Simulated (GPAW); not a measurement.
This input was run:

run.py:
```python
import numpy as np
from ase.dft.bandgap import bandgap
from ase.io import read, write
from ase.units import GPa
from gpaw import GPAW, PW
from gpaw.spinorbit import soc_eigenstates

atoms = read('AlAs.cif')

calc = GPAW(mode=PW(600),
            xc='MGGA_X_REVTPSS+MGGA_C_REVTPSS',
            kpts={'size': (8, 8, 8), 'gamma': True},
            occupations={'name': 'fermi-dirac', 'width': 0.05},
            nbands=11,
            convergence={'density': 1e-05, 'energy': 1e-05},
            eigensolver='davidson',
            maxiter=150,
            txt='gpaw.txt')
atoms.calc = calc
energy = atoms.get_potential_energy()
forces = atoms.get_forces()
stress = atoms.get_stress()
calc.write('gs.gpw')
write('result.traj', atoms)
print(f'Energy: {energy:.6f} eV')
print('Forces (eV/A):')
print(forces.round(4))
print('Stress (GPa):', (stress / GPa).round(3))
print('Fermi level:', round(calc.get_fermi_level(), 4), 'eV')
print(f'Gap: {bandgap(calc)[0]:.4f} eV, direct: {bandgap(calc, direct=True)[0]:.4f} eV')

path = atoms.cell.bandpath('GXWKGLUWLK,UX', npoints=60, eps=1e-4)
bs_calc = calc.fixed_density(kpts=path, symmetry='off', nbands=21,
                             convergence={'bands': 'CBM+6.0', 'eigenstates': 1e-6}, txt='bands.txt')
bs = bs_calc.band_structure()
bs.write('bs.json')
print(f'Gap on the path: {bandgap(bs_calc)[0]:.4f} eV')

soc = soc_eigenstates(bs_calc, theta=0, phi=0, ignore_xc_potential=True)
np.savetxt('soc_bands.dat', soc.eigenvalues(), fmt='%.4f')
mesh = soc_eigenstates('gs.gpw', theta=0, phi=0, ignore_xc_potential=True)
np.savetxt('soc_mesh.dat', mesh.eigenvalues(), fmt='%.4f')
print('Fermi level with spin-orbit coupling:', round(mesh.fermi_level, 4), 'eV')
```

AlAs.cif:
```cif
data_AlAs
_cell_length_a 4.00279007
_cell_length_b 4.00279007
_cell_length_c 4.00279007
_cell_angle_alpha 60.00000000
_cell_angle_beta 60.00000000
_cell_angle_gamma 60.00000000
_space_group_name_H-M_alt 'P1'
_space_group_name_Hall 'P 1'
_space_group_IT_number 1
loop_
_space_group_symop_operation_xyz
'x,y,z'
loop_
_atom_site_label
_atom_site_type_symbol
_atom_site_symmetry_multiplicity
_atom_site_Wyckoff_symbol
_atom_site_fract_x
_atom_site_fract_y
_atom_site_fract_z
_atom_site_occupancy
As1 As 1 a 0.7500000000 0.7500000000 0.7500000000 1
Al1 Al 1 a 0.0000000000 0.0000000000 0.0000000000 1
```

System: zincblende AlAs, space group F-43m, 2 atoms in the primitive cell.

Computed with GPAW 26.7.0: revTPSS, GPAW PAW data sets (gpaw-data 1.2.1), spin-orbit coupling, no magnetisation, 8×8×8 k mesh, 600 eV cutoff, Fermi-Dirac smearing of 0.05 eV.

Predict the main features of the band structure. The path is Γ–X–W–K–Γ–L–U–W–L–K|U–X.

A semiconductor. The gap along this path is 1.33 eV and indirect, from the valence-band top at Γ to the conduction-band bottom at X; the smallest direct gap is 2.24 eV, at Γ. The valence-band top at Γ is fourfold; a twofold level follows 0.30 eV lower. The top valence band spans 3.0 eV and the lowest conduction band 2.9 eV. The direct gaps are 4.10 eV at U, 3.09 eV at L and 2.24 eV at Γ.

Spin-orbit coupling was added after a scalar SCF, so levels and gaps hold it while energy, forces, pressure and moments don't. This program's spin-orbit splittings come out too wide for heavy elements. The PAW data sets were made with another functional. LDA, GGA and most meta-GGA functionals understate gaps.

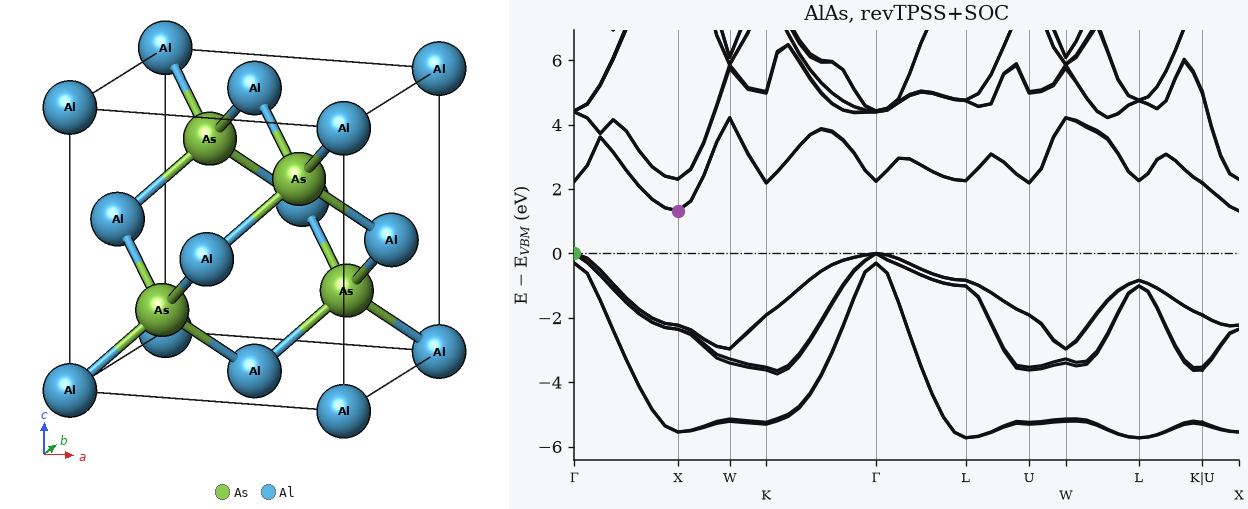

Band structure, beside the structure. Energies are counted from the top of the valence band. The path has few k points, so lines between them are rough.

Run time: the revTPSS band structure behind this (2 atoms in its input) needed 58 s of wall time on one thread of Intel Xeon Platinum 8488C (Sapphire Rapids). The host was shared, so the time is rough.
